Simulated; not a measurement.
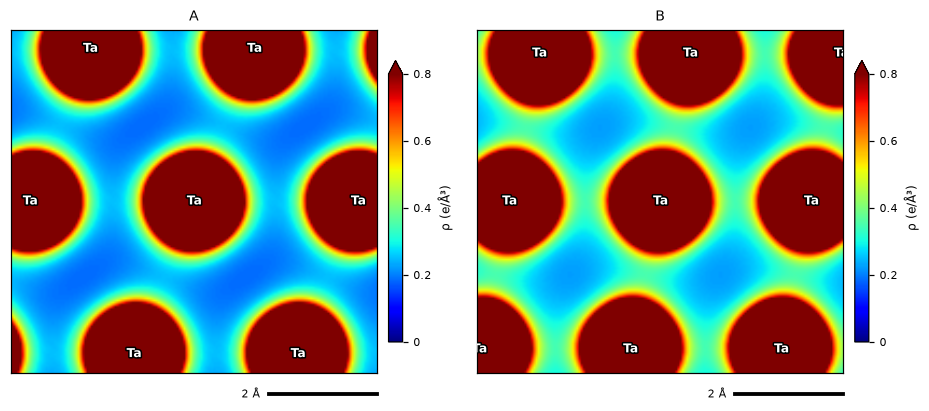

Ta. The valence electron density of two cells that differ in size and shape, on the (011̄) plane of each (indices in the axes of the calculation cell), at one length scale and on one colour scale; one has 16.1 and the other 21.0 Å³ an atom.

Level of theory: DFT PBEsol, scalar-relativistic, plane waves, PAW.

In a PAW calculation such maps are meaningful between the atoms, not at the nuclei.

Q: Which panel shows the smaller cell, and what does the compression change?

A: Panel B is the smaller cell, by 23 % in volume. From the larger cell to the smaller, the shortest Ta–Ta contact goes from 3.02 to 2.78 Å, and the density at its midpoint from 0.25 to 0.35 e/Å³; the pressure goes from −25 to 28 GPa.

PAW datasets: the set soft_1.

Run times: of two timed runs behind this (PBEsol single point), the shorter took 16 s of wall time and the longer 17 s, on one thread of Arm Neoverse V2. The hosts were shared with other jobs. The program was a development build.
